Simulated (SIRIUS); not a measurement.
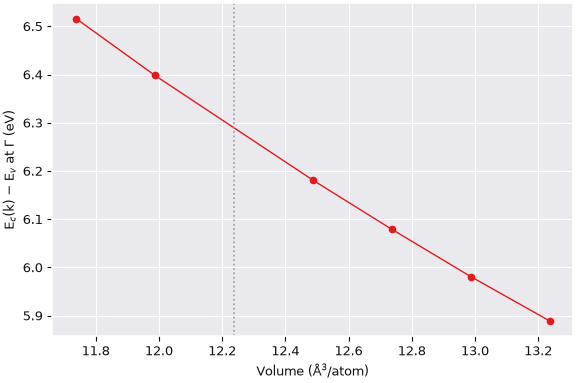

Lowest conduction level at Γ, counted from the valence-band top at Γ. One run is left out (dotted line).

System: rocksalt NaF, space group Fm-3m, 2 atoms in the primitive cell. The cell is scaled uniformly. SIRIUS 7.12.0; PBEsol, PseudoDojo 0.4.1 PBEsol standard (scalar relativistic), no spin polarisation, no spin-orbit coupling, 10×10×10 k mesh, 1202 eV cutoff.

| volume | Γ (eV) | pressure (GPa) |
| --- | --- | --- |
| 11.74 Å³/atom | 6.52 | 3.0 |
| 11.99 Å³/atom | 6.40 | 1.7 |
| 12.49 Å³/atom | 6.18 | −0.4 |
| 12.74 Å³/atom | 6.08 | −1.3 |
| 12.99 Å³/atom | 5.98 | −2.1 |
| 13.24 Å³/atom | 5.89 | −2.8 |

Question: Estimate the values at 12.24 Å³/atom.

Answer: A fit through the other points against the logarithm of the volume gives 6.29 eV at Γ (a straight line). The run itself gives 6.29 eV, within 0.01 eV of the estimate.

Question: What is the deformation potential dE/d ln V?

Answer: A straight line against ln V has a slope of −5.2 eV at Γ.

LDA, GGA and most meta-GGA functionals understate gaps.

Run times: 7 timed runs behind this (PBEsol single point; inputs of 2 atoms) took 17 s of wall time each, on one thread of Intel Xeon 6975P-C (Granite Rapids). The hosts were shared with other jobs.
